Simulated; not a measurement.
System: substitution (removed Al, added B) in AlAs.

Structure:
```yaml
crystal:
  lattice:
    - [0.00000, 2.86400, 2.86400]
    - [2.86400, 0.00000, 2.86400]
    - [2.86400, 2.86400, 0.00000]
  atoms:
    - { symbol: Al, position: [0.00000, 0.00000, 0.00000] }
    - { symbol: As, position: [0.75000, 0.75000, 0.75000] }
```

Computed with an electronic-structure code: charge states of a point defect in a periodic supercell, each relaxed, energies over the elements' standard states with the Fermi level at the host's valence band top, point-charge and potential alignment terms added, no band filling term, levels over that top; plane waves with PAW datasets; energies extrapolated to zero smearing. Level: PBE, allowed.

host atoms in supercell 32; wave cutoff 420 eV; k mesh 2×2×2; occupations Gaussian; smearing width 0.01 eV; k shift (0.5, 0.5, 0.5) (mesh steps); start displacement 0.05 Å; defect kind substitution; removed element Al; added element B; defect place (0, 0, 0) (fraction of the host cell vector); host gap 1.504 eV; static dielectric xx yy zz (11.56, 11.56, 11.56).

What does the calculation give for the formation energy of each charge state against the Fermi level?

Of the charges run, 0 is the lowest at every Fermi level in the gap, so no transition level between them lies inside it. Of the charges run, the lowest is 0 at the valence band top, 0 at mid-gap and 0 at the conduction band bottom, 1.50 eV higher. With the Fermi level at mid-gap the formation energy is 2.0 eV against the elements' standard states.

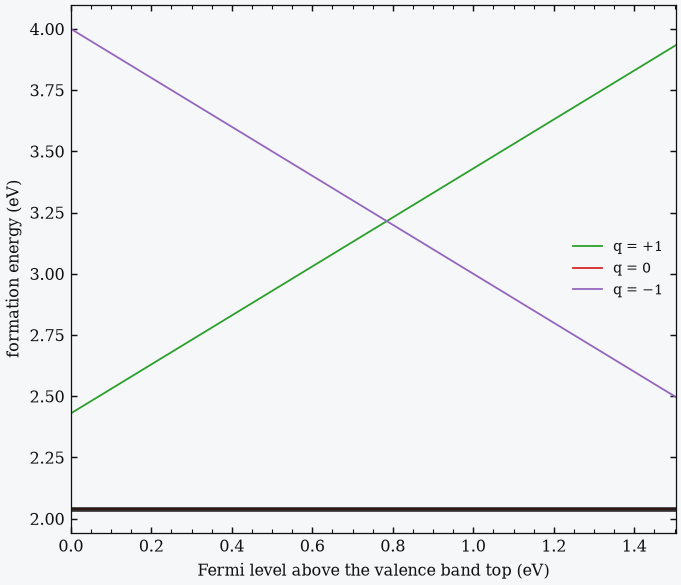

The thick line follows the lowest charge state; the axis spans the host's computed gap.

Note: charged cell in a neutralising background; coarse k mesh; fractional moment from partly filled bands; narrow smearing for a metal; potential alignment in doubt; random start near the defect, other minima possible; small supercell.

Wall times with 32 atoms in the input: PBE single point, 13 s on 4 threads of Arm Neoverse V1; PBE relaxation (3 runs), 93 s to 3.9 min each on 4 threads of Arm Neoverse V2. Launch command of the longest: `dft run input.yaml --threads 4 --pin off --max-ram 10240MiB --backend cpu --events-out ev --progress --plain --runs-dir out`. This isn't a like-for-like benchmark. The machines were shared with other jobs. The program was a development build.
